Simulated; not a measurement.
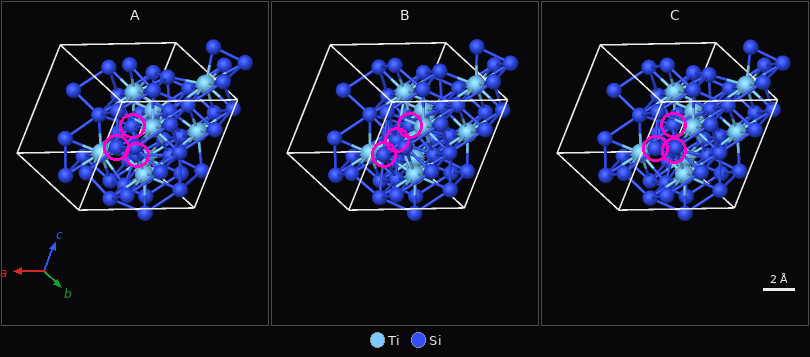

3 geometries from a converged minimum-energy path of a defect cell of composition Ti8Si17 (25 atoms in the cell), shuffled. A ball-and-stick model of the simulation cell (origin moved), seen from a free direction. The atoms that move most are ringed. Bonds to atoms that aren't drawn are left out.

The calculation used DFT PBE, scalar-relativistic, plane waves, PAW. Set-up: plane-wave cutoff 420 eV; k-point mesh 4 × 4 × 4; Gaussian smearing 0.1 eV; 5 movable images; climbing image.

**One of them is the converged climbing image. Which?**

B. In order along the path, whose images run from 0 to 6: A (image 0, 0.00 eV), C (image 1, +0.40 eV), B (image 3, +2.60 eV). A Si atom travels furthest, 2.37 Å from end to end, along [1 0 1], on a straight line. At the highest image its nearest neighbour (Si) is 2.02 Å away, against 2.19 Å at the start, and the surrounding atoms stand up to 0.35 Å off the mean of their end positions. Breaking: 2 Si–Si (2.19 → 3.66–3.67 Å). Forming: 2 Si–Si (3.66–3.67 → 2.19 Å).

Limits of the set-up: the periodic images lie only 7.7 Å apart, so the values are limited by the cell's size.

The run took 17 min on 4 threads of Intel(R) Xeon(R) Platinum 8488C (Sapphire Rapids) (shared host), peak memory 4.9 GiB.
